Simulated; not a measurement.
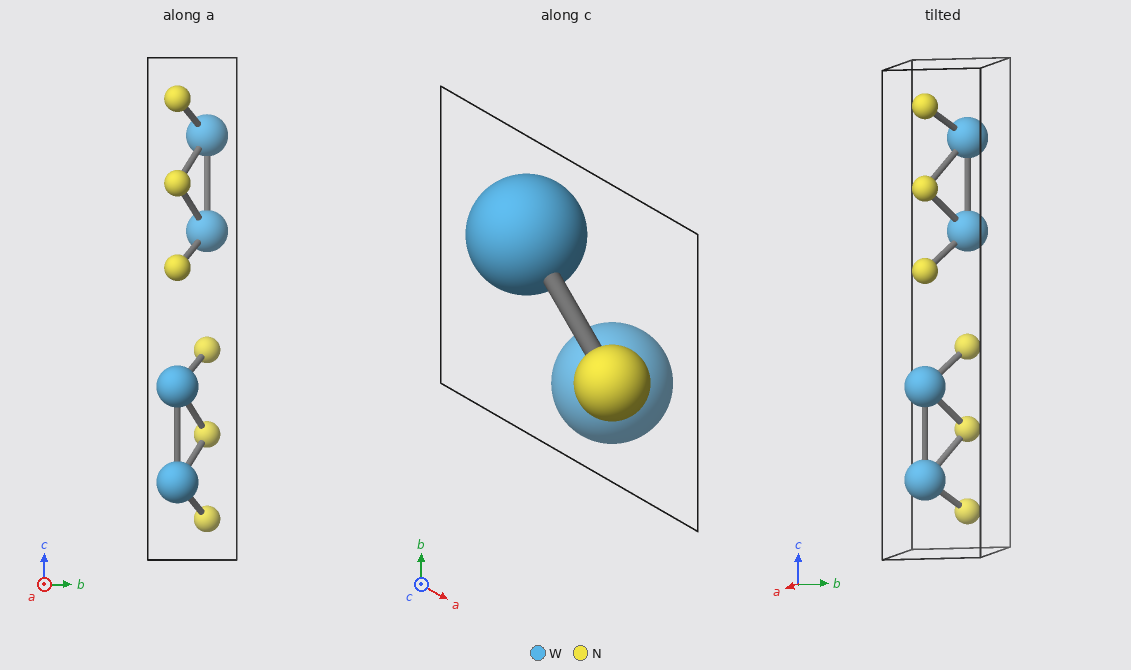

The image is a ball-and-stick drawing of a crystal, viewed along the a axis, along the c axis and slightly off an axis. The frame is the conventional unit cell; atoms at its boundary are shown with their periodic copies.

Connected in the drawing: N–W up to 2.67 Å, W–W up to 2.98 Å (cut-off distances).

What is the formula unit?

W2N3. The cell holds 4 W, 6 N, counting shared atoms by their share.

Identify the Bravais lattice.

Primitive hexagonal.

State the space group and its number.

P6_3/mmc (No. 194), with W on 4f, N on 4f and N on 2c.

What is the topology of the bonding, in broad terms?

The contacts within bonding distance build W2N3 layers parallel to (001).

Provenance: a structure listed in the Materials Project. The cell was then strained or its atoms displaced on purpose. It went into a calculation with the program.

At this level of theory the cell isn't at rest (stretched, at -36 GPa and forces up to 1.7 eV/Å), so its distances can differ from those at equilibrium, the more so the softer the solid.

Run time: the PBE+D3(BJ) single point behind this (10 atoms in its input) took 65 s on 2 threads of Intel Xeon at 2.5 GHz (Skylake/Cascade Lake), with a peak memory of 0.79 GiB. The host was shared, so the time is rough. The program was a development build.
